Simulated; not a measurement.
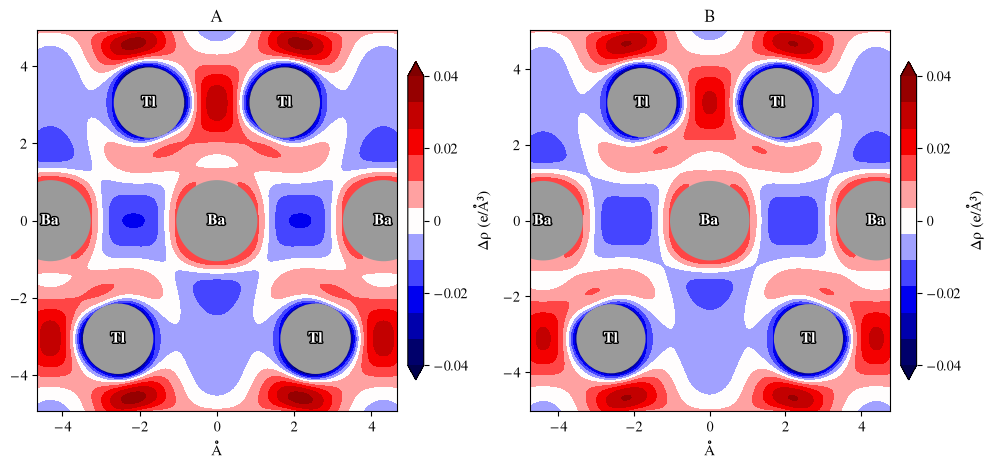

BaTl$_{2}$: deformation density on the (110) plane of the conventional cell at two volumes, with the same fractional coordinates and one colour scale. Grey discs cover the cores. Panel B has 106 % of the volume of panel A.

Space group P6_3/mmc. The cell comes from a database of computed structures, not from a measurement.

Theory: DFT PBE, scalar-relativistic, plane waves, PAW.

### What changes between the database cell and the scaled one?

From A to B, Ba–Tl goes from 3.53 to 3.60 Å, and Δρ at its midpoint from +0.006 to about zero e/Å³.
- The pressure is 0.9 GPa in A and −0.7 GPa in B.
- The rearranged charge is 0.18 e an atom in A and 0.18 e in B.

Two timed runs behind this (inputs of 6 atoms) took 40 s of wall time each, on 2 threads of Arm Neoverse N1. The hosts were shared, so the times are rough. The program was a development build.
